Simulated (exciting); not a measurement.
**Energy of NbW along an even scaling of the cell**

System: NbW (2 atoms in the cell).
Method: Kohn-Sham DFT of a periodic cell, PBEsol, all-electron LAPW+lo, shipped species files, no spin polarisation (exciting sodium).

The 7 runs differ only in the geometry, by an even scaling of the cell at fixed fractional positions. The structure derives from a Materials Project entry.

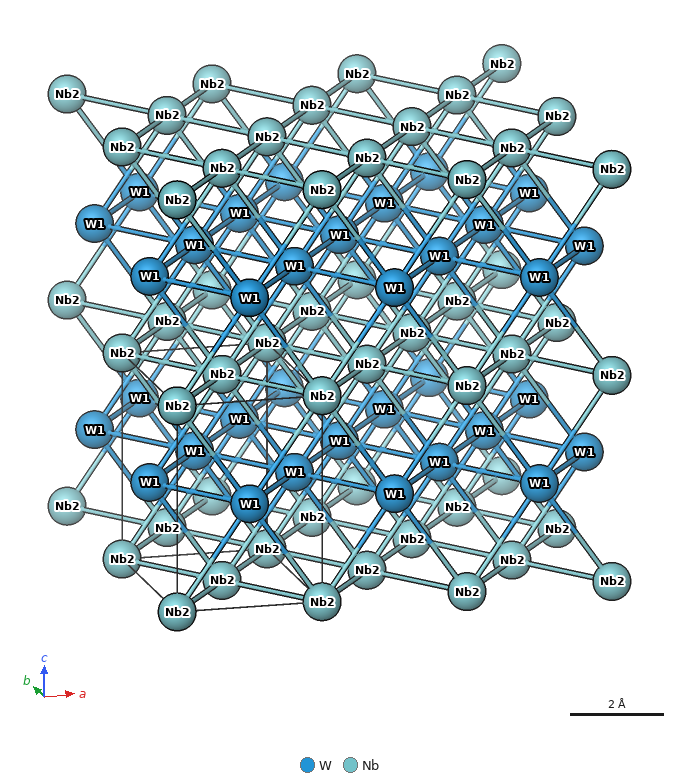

Figure 1. The structure of run 4 (ball-and-stick view of the cell 2 times as large as that of the calculation, set on its symmetry axes, repeated 3 × 2 × 2, seen slightly off an axis; atoms are numbered from 1 in the order of the input).

**Input of run 4**
```
<input>
  <title>NbW</title>
  <structure speciespath="./" tshift="false">
    <crystal scale="1">
      <basevect>3.056498308459 -4.296532073481 0.000000000000</basevect>
      <basevect>3.056498308459 4.296532073481 0.000000000000</basevect>
      <basevect>0.000000000000 0.000000000000 8.689895500135</basevect>
    </crystal>
    <species speciesfile="W.xml" rmt="2.3">
      <atom coord="0.500000000000 0.500000000000 0.500000000000"/>
    </species>
    <species speciesfile="Nb.xml" rmt="2.3">
      <atom coord="0.000000000000 0.000000000000 0.000000000000"/>
    </species>
  </structure>
  <groundstate do="fromscratch" ngridk="10 10 6" rgkmax="9" gmaxvr="14" lmaxapw="10" lmaxmat="10" lmaxvr="8" xctype="GGA_PBE_SOL" stype="Fermi Dirac" swidth="0.00183747" nempty="18" ValenceRelativity="iora*" epsengy="1e-05" epspot="1e-05" maxscl="60" tforce="true" outputlevel="normal"/>
</input>
```

Command:
```bash
OMP_NUM_THREADS=1 exciting_smp
```

Lattice vectors (Å) and fractional positions of run 4:
```
   1.617429   -2.273627    0.000000
   1.617429    2.273627    0.000000
   0.000000    0.000000    4.598495
W   0.500000  0.500000  0.500000
Nb  0.000000  0.000000  0.000000
```

Run 2 has the same physical settings and fractional positions; its lattice vectors (Å) are:
```
   1.595569   -2.242898    0.000000
   1.595569    2.242898    0.000000
   0.000000    0.000000    4.536345
```

**Results, with one run withheld**

```csv
run,volume per atom (Å³),"free energy per atom, from the lowest run given (meV)"
1,15.896,14.59
2,16.234,?
3,16.572,0.00
4,16.911,9.04
5,17.249,27.40
6,17.587,54.33
7,17.925,88.85
```

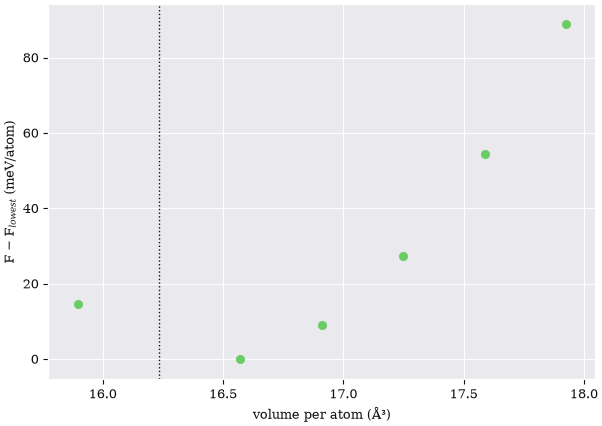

Figure 2. Free energy per atom of the runs given; the dotted line marks run 2.

Fit the runs given and predict run 2.

A cubic polynomial in V^(−2/3) (the Birch–Murnaghan form), fitted to the 6 runs given, misses them by at most 0.03 meV per atom. With x = V^(−2/3) − 0.15124 Å⁻², it reads F = 13.087 − 8163.3 x + 1.2054e+06 x² + 3.8365e+05 x³ (meV per atom). At run 2 it gives 1.49 meV per atom, and the run itself gives 1.40. The fit has its minimum at 16.447 Å³ per atom, where V d²F/dV² gives 250 GPa. Cell shape and fractional positions are held, so this is the stiffness under even scaling; the relaxed bulk modulus wasn't computed.

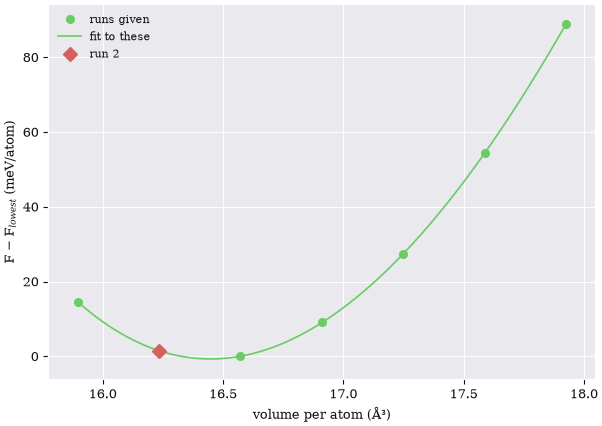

Figure 3. The fit and the withheld run.

**Some lines of the output (run 2)**
```
[...]
 DOS at Fermi energy (states/Ha/cell)       :        39.71182851
 Absolute change in total energy   (target) :  0.134663E-03  ( 0.100000E-04)
 Total energy                               :    -19979.79184158
 DOS at Fermi energy (states/Ha/cell)       :        39.71180098
 Absolute change in total energy   (target) :  0.774987E-04  ( 0.100000E-04)
 Total energy                               :    -19979.79184757
 Fermi energy                               :         0.51597118
 DOS at Fermi energy (states/Ha/cell)       :        39.71176298
 Absolute change in total energy   (target) :  0.598870E-05  ( 0.100000E-04)
 Total energy                               :    -19979.79184938
 DOS at Fermi energy (states/Ha/cell)       :        39.71176902
 Absolute change in total energy   (target) :  0.180562E-05  ( 0.100000E-04)
 Total energy                               :    -19979.79184894
 DOS at Fermi energy (states/Ha/cell)       :        39.71177049
```

Notes: Spin–orbit coupling is left out, which matters for W.

Wall-clock times with 2 atoms in the input: PBEsol equation of state (6 runs), 87 s to 1.9 min each; PBEsol single point, 1.9 min. They ran on one thread of Intel Xeon 6975P-C (Granite Rapids). Each time covers all that its run computed. The hosts were shared, so the times are rough.
